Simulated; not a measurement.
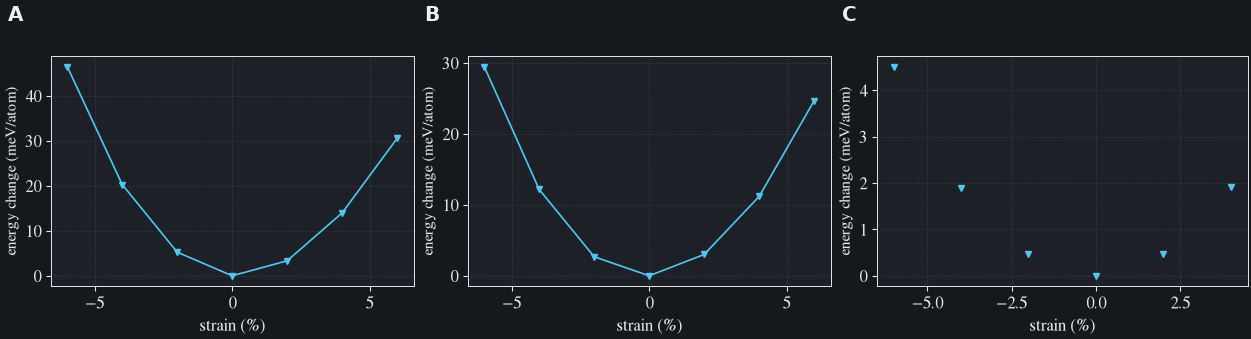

Each panel shows the energy change against strain for one of these solids: Cu, P6_3/mmc (No. 194), 11.5 Å³/atom, strain kind clamped c; SnO, P4/nmm (No. 129), 17.9 Å³/atom, strain kind uniaxial a; TiAu, Pm-3m (No. 221), 17.0 Å³/atom, strain kind clamped c.

Computed with an electronic-structure code: energy, stress and cell of a relaxed crystal along a series of strains, atoms and what the cell freedom names relaxed within the symmetry; stress is positive in compression; plane waves with PAW datasets, Γ-centred k mesh; energies extrapolated to zero smearing. Level: r2SCAN, no spin polarisation.

Which panel belongs to which solid?

Answer. A is Cu (energy change from 0.00 meV/atom to 46.50 meV/atom); B is TiAu (energy change from 0.00 meV/atom to 29.49 meV/atom); C is SnO (energy change from 0.00 meV/atom to 4.51 meV/atom).

For Cu, limits of the calculation: given cell holds a small stress on this mesh.

For SnO, limits of the calculation: a crossing between the sampled k points may be missed.

For TiAu, limits of the calculation: no spin polarisation, a magnetic state may lie lower.

Wall-clock times: r2SCAN single point (15 runs, 2 to 4 atoms), 13 to 36 s each; r2SCAN cell relaxation (5 runs, 4 atoms), 4.4 to 5.5 min each. They ran on one thread of various Arm Neoverse and Intel Xeon processors. This isn't a like-for-like benchmark. The hosts were shared with other jobs. The program was a development build.
